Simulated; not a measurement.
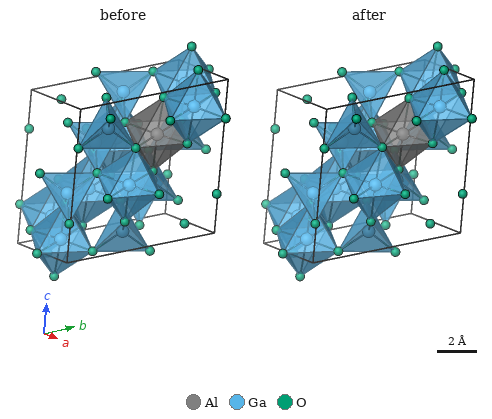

The structure of a defect cell of composition AlGa₁₅O₂₄ before (left) and after (right) a relaxation, at one scale.

A polyhedral model of the cell of the calculation, seen slightly off an axis.

Method: DFT PBE, scalar-relativistic, plane waves, PAW. (plane-wave cutoff 420 eV; k-point mesh 2 × 2 × 2; occupations gaussian; smearing width 0.02 eV; mesh shifted by (0.5, 0.5, 0.5); no spin polarisation; atoms relaxed in a fixed cell; force threshold 0.03 eV/Å; at most 40 steps)

Q: Describe what moved and what it gained.

A: The largest moves, 0.082 Å, are those of O atoms. Largest moves by element: O 0.082 Å, Ga 0.032 Å, Al 0.028 Å. The lattice vectors keep their values. Some distances before and after: Al–O 2.108 → 2.031 Å, Al–O 2.042 → 1.979 Å, Al–O 1.971 → 1.913 Å, Ga–O 2.108 → 2.128 Å. Among the angles between lasting bonds that change: Al–O–Ga 122.0° → 125.3°, O–Ga–O 80.8° → 78.1°, Al–O–Ga 116.2° → 118.8°. The energy falls by 0.179 eV per cell of the calculation in 4 geometry steps. The largest force component goes from 1 to 0.0041 eV/Å.

Limits of the set-up: the periodic images lie only 7.6 Å apart, so the values are limited by the cell's size.

Cost: the PBE relaxation behind this (40 atoms in its input) took 68 s of wall time on 8 threads of Arm Neoverse V1, with a peak memory of 2 GiB. The command was `dft run input.yaml --threads 8 --pin off --max-ram 16384MiB --backend cpu --events-out ev --progress --plain --runs-dir out`. The host was shared with other jobs. The program was a development build.
